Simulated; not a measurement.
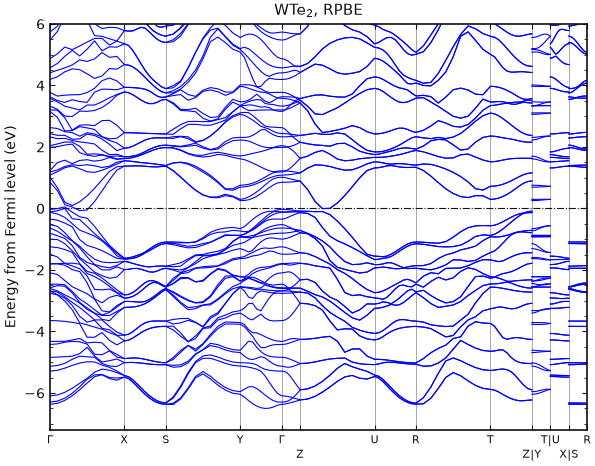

Write a caption that states what the plot shows.

Band structure of WTe2, space group Pmn2_1, 12 atoms in the cell (a = 3.50 Å, b = 6.28 Å, c = 14.07 Å, α = 90.00°, β = 90.00°, γ = 90.00°). Level of theory: RPBE, built-in PAW, no spin polarisation, no spin-orbit coupling, 8×5×2 k mesh, 420 eV cutoff, Fermi-Dirac smearing of 0.05 eV. Energies are counted from the Fermi level.

A metal: bands cross the Fermi level along this path. At R the nearest levels lie 1.09 eV below and 1.34 eV above the Fermi level.

Spin-orbit coupling is left out, which matters for W and Te. The PAW data sets were made with another functional. The bands barely touch at this filling, so a functional that widens gaps may open one. The cell is at 4 GPa in this functional. Bands are joined in order of energy, so crossings between the computed points show as kinks or gaps. In reduced coordinates of the cell that was run, X is (0.5, 0, 0), S is (0.5, 0.5, 0), Y is (0, 0.5, 0), Z is (0, 0, 0.5), U is (0.5, 0, 0.5), R is (0.5, 0.5, 0.5) and T is (0, 0.5, 0.5).

Time and hardware: the RPBE band structure behind this (12 atoms in its input) needed 95 s on 4 threads of Intel Xeon Platinum 8259CL (Skylake/Cascade Lake), with a peak memory of 2.7 GiB. The host was shared with other jobs. The program was a development build.
